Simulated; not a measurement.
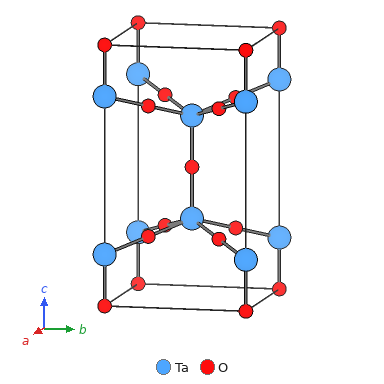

System: Ta₂O₅, space group I4/mmm (No. 139). The picture shows the conventional cell.

The given structure:
```xyz
7
Lattice="-2.6236 2.6236 4.7757 2.6236 -2.6236 4.7757 2.6236 2.6236 -4.7757" Properties=species:S:1:pos:R:3 pbc="T T T"
Ta    0.0000    0.0000    1.8840
Ta    0.0000    0.0000    7.6674
O     0.0000    0.0000    0.0000
O    -1.3118    1.3118    2.3879
O     1.3118   -1.3118    2.3879
O     1.3118    1.3118   -2.3879
O     1.3118    1.3118    2.3879
```

How it was computed, with an electronic-structure code: third-order Birch-Murnaghan fit to density functional energies at scaled volumes of the given relaxed cell, shape and atoms relaxed at each volume (as far as symmetry leaves them free); energies count from the fitted minimum; plane waves with PAW datasets, Γ-centred k mesh. Level: r2SCAN, no spin polarisation.

| setting | value |
| --- | --- |
| wave cutoff | 500 eV |
| k mesh | 8×8×8 |
| occupations | Gaussian |
| smearing width | 0.02 eV |

Describe the result: the energy above the minimum and pressure against volume. The volume takes the values 17.657, 18.220, 18.784, 19.347, 19.911 Å³/atom.

A third-order Birch–Murnaghan fit gives V0 = 18.79 Å³/atom, B0 = 151 GPa. The energy above the minimum is 34.3 meV/atom at volume 17.657 Å³/atom and 29.6 meV/atom at 19.911 Å³/atom; the lowest computed point is at volume 18.784 Å³/atom (0.0 meV/atom), and no other minimum shows. The pressure falls from 9.91 GPa at volume 17.657 Å³/atom to −8.08 GPa at 19.911 Å³/atom, and changes sign near 18.78 Å³/atom.

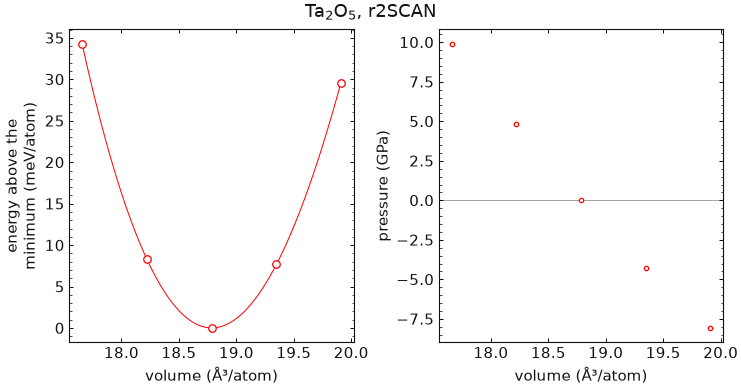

Wall time of the runs with 7 atoms in the input, where recorded: r2SCAN fixed-volume relaxation (4 runs), 24 to 28 s each; r2SCAN cell relaxation, 26 s. They ran on 2 threads of AMD EPYC 9R45 (Zen 5). Launch command: `dft run input.yaml --threads 2 --pin off --max-ram 5120MiB --backend cpu --events-out ev --progress --plain --runs-dir out`. The times give a sense of scale, and aren't a controlled comparison. The hosts were shared with other jobs. The program was a development build.
